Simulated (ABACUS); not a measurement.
## A series of single points on SbAs

System: SbAs (R-3m, 2 atoms in the cell).
Method: Kohn-Sham DFT of a periodic cell, PBE, PseudoDojo NC SR 0.4.1 PBE standard, no spin polarisation (ABACUS 3.10.1).

The 7 runs differ only in the geometry, by an even scaling of the cell at fixed fractional positions. The structure derives from an entry of the Crystallography Open Database.

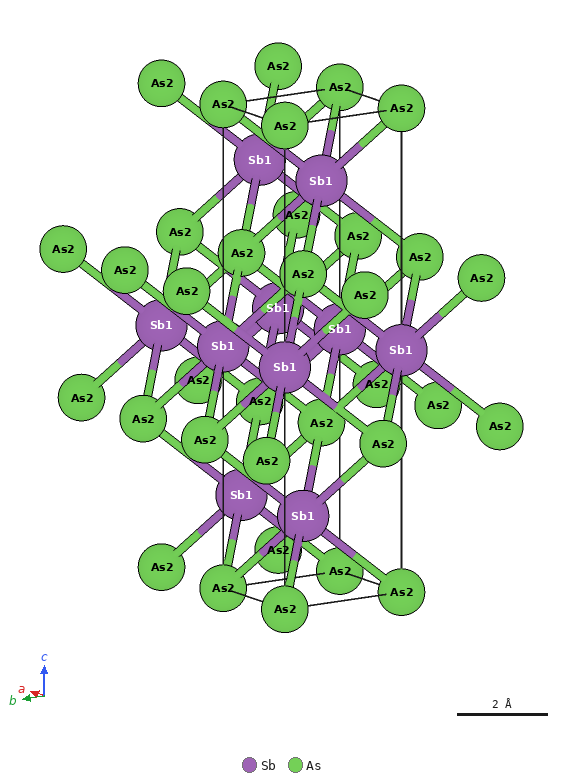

Figure 1. The structure of run 4 (ball-and-stick view of the cell 3 times as large as that of the calculation, set on its symmetry axes, repeated 2 × 1 × 1, seen at an oblique angle; bonded neighbours outside the cell are drawn too; atoms are numbered from 1 in the order of the input).

## Input of run 4
```
INPUT_PARAMETERS
suffix              SbAs
calculation         scf
basis_type          lcao
pseudo_dir          ./
orbital_dir         ./
symmetry            1
dft_functional      pbe
ecutwfc             100
pseudo_rcut         10
nspin               1
nbands              19
ks_solver           genelpa
smearing_method     fd
smearing_sigma      0.00367493
scf_thr             1e-07
scf_nmax            100
mixing_type         broyden
mixing_beta         0.7
cal_force           1
cal_stress          1
out_mul             1
```

## File STRU of run 4
```
ATOMIC_SPECIES
Sb 121.7600 Sb.upf
As 74.9216 As.upf

NUMERICAL_ORBITAL
Sb_confined-atom_8au_2s2p2d.orb
As_confined-atom_7au_2s2p2d.orb

LATTICE_CONSTANT
1.8897261246

LATTICE_VECTORS
2.0127500000 1.1620617543 3.6123333333
-2.0127500000 1.1620617543 3.6123333333
0.0000000000 -2.3241235086 3.6123333333

ATOMIC_POSITIONS
Direct

Sb
0.0
1
0.5000000000 0.5000000000 0.5000000000 1 1 1

As
0.0
1
0.0000000000 0.0000000000 0.0000000000 1 1 1
```

## File KPT of run 4
```
K_POINTS
0
Gamma
8 8 8 0 0 0
```

Command:
```bash
OMP_NUM_THREADS=1 mpirun -np 4 abacus > log
```

Run 2 differs from it as follows:
```diff
-2.0127500000 1.1620617543 3.6123333333
--2.0127500000 1.1620617543 3.6123333333
-0.0000000000 -2.3241235086 3.6123333333
+1.9855473410 1.1463562918 3.5635120332
+-1.9855473410 1.1463562918 3.5635120332
+0.0000000000 -2.2927125837 3.5635120332
```

## Results, with one run withheld

| run | volume per atom (Å³) | free energy per atom, from the lowest run given (meV) | pressure (GPa) |
| --- | --- | --- | --- |
| 1 | 23.826 | 19.49 | 4.49 |
| 2 | 24.333 | ? | ? |
| 3 | 24.840 | 1.70 | 1.24 |
| 4 | 25.347 | 0.00 | −0.11 |
| 5 | 25.854 | 2.27 | −1.32 |
| 6 | 26.361 | 8.19 | −2.39 |
| 7 | 26.868 | 17.30 | −3.35 |

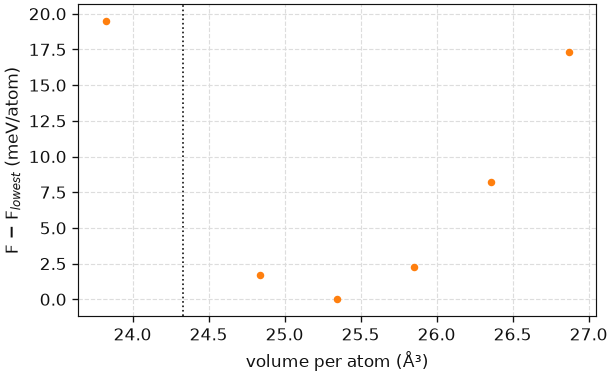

Figure 2. Free energy per atom of the runs given; the dotted line marks run 2.

Fit the runs given and predict run 2.

A cubic polynomial in V^(−2/3) (the Birch–Murnaghan form), fitted to the 6 runs given, misses them by at most 0.03 meV per atom. With x = V^(−2/3) − 0.11548 Å⁻², it reads F = 0.21242 − 932.72 x + 8.4609e+05 x² + 3.4931e+06 x³ (meV per atom). At run 2 it gives 8.03 meV per atom, and the run itself gives 8.04. The slope of the fit gives a pressure −dF/dV of 2.78 GPa there, and the run prints 2.77 GPa. The fit has its minimum at 25.302 Å³ per atom, where V d²F/dV² gives 64.6 GPa. Cell shape and fractional positions are held, so this is the stiffness under even scaling; the relaxed bulk modulus wasn't computed.

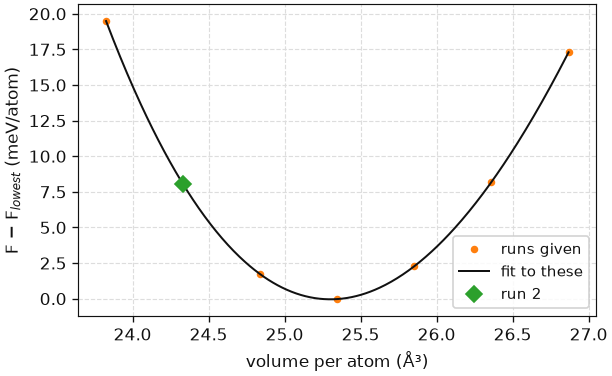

Figure 3. The fit and the withheld run.

## Some lines of the output (run 2)
```
[...]
                             Volume (A^3) = 48.6664
 E_Fermi        0.8374671951         11.3943257415
 E_Fermi        0.8432133727         11.4725064989
 E_Fermi        0.8410912164         11.4436330809
 E_Fermi        0.8419281514         11.4550201650
 E_Fermi        0.8420267808         11.4563620873
 E_Fermi        0.8420499351         11.4566771181
 E_Fermi        0.8420537317         11.4567287731
 E_KS(sigma->0) -394.0148599455      -5360.8471919303
 E_Fermi        0.8420541576         11.4567345685
 final etot is -5360.8501476 eV
 EFERMI = 11.456734569 eV
 TOTAL-PRESSURE: 27.714304 KBAR
 !FINAL_ETOT_IS -5360.8501475835701058 eV
```

Notes: Points of doubt noted for this run: home made orbitals.

Wall times with 2 atoms in the input: PBE equation of state (6 runs), 4.5 to 6.6 s each; PBE single point, 5.4 s. They ran on 4 MPI ranks of Intel Xeon Platinum 8488C (Sapphire Rapids). Each time covers all that its run computed. The hosts were shared, so the times are rough.
